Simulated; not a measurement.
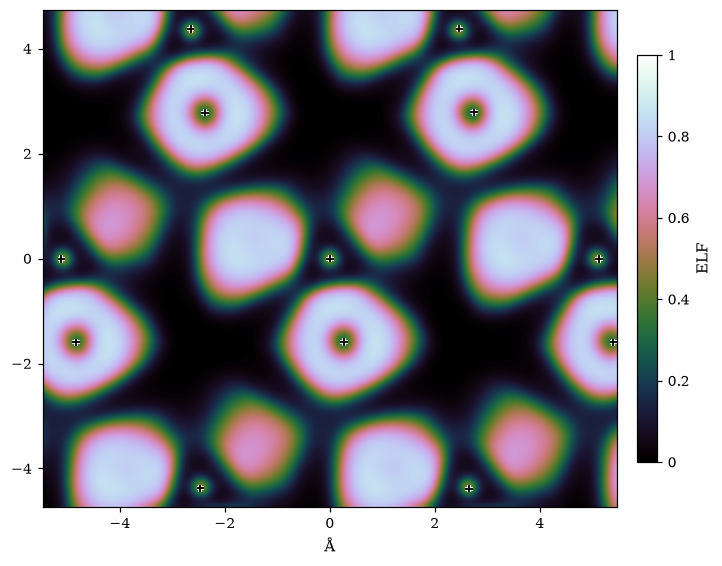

The electron localisation function on a plane through atoms (crosses mark nuclei in the plane).

Theory: DFT PBE, scalar-relativistic, plane waves, PAW.

Candidates:
A. Hf5Si6AsO24 (cell charge +1, with a compensating background) (cell with a defect), a = 6.64 Å, b = 6.64 Å, c = 10.17 Å, α = 109.06°, β = 109.06°, γ = 90.00°. 
B. Si8HO16 (cell with a defect), a = 7.11 Å, b = 7.11 Å, c = 7.37 Å, α = 90.00°, β = 90.00°, γ = 90.00°. Spin-polarised.
C. Hf5VSi6O24 (cell charge +1, with a compensating background) (cell with a defect), a = 6.64 Å, b = 6.64 Å, c = 10.17 Å, α = 109.06°, β = 109.06°, γ = 90.00°. The program warned that a starting moment wasn't kept; spin-polarised, but the moments vanished.

### Which candidate gave the map?

Candidate B: Si8HO16 on the (111) plane of the calculation cell, which holds Si and O. Si–O (1.62 Å): the ELF peaks at about 0.85 between the atoms: a polar covalent bond.

Run times: 3 timed runs behind this (PBE relaxation; inputs of 25 to 36 atoms) took 23 to 47 s of wall time each, on 8 threads of Arm Neoverse V1. The hosts were shared, and the program was a development build.
